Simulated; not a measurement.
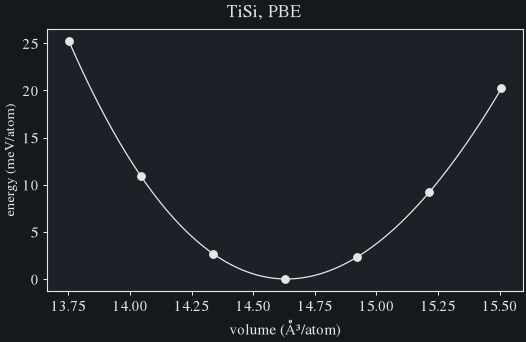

The picture above shows the energy against volume for TiSi, space group Cmmm (No. 65).

Cell as given: a = 2.790 Å, b = 2.790 Å, c = 3.804 Å, α = 90.00°, β = 90.00°, γ = 98.76°; 2 atoms.

Calculation: plane-wave DFT, no spin polarisation; energies at scaled volumes of the given cell, shape and fractions fixed, counted from the fit's minimum, third-order Birch-Murnaghan fit. Level: PBE.

- k mesh: 10×10×7
- occupations: Fermi–Dirac
- smearing width: 0.05 eV
- potentials: built-in PAW earlier set
- wave cutoff: 910 eV
- density cutoff: 3640 eV

Give the fitted equation-of-state parameters.

A third-order Birch–Murnaghan fit gives V0 = 14.63 Å³/atom, B0 = 137 GPa and B′ = 4.0.

Caveats: the atomic fractions, and in a volume scan the shape, are frozen while scaling, which makes layered, chain and framework solids too stiff.

The PBE equation of state behind this (2 atoms in its input) took 39 s of wall time on 2 threads of Arm Neoverse V1. The host was shared, and the program was a development build.
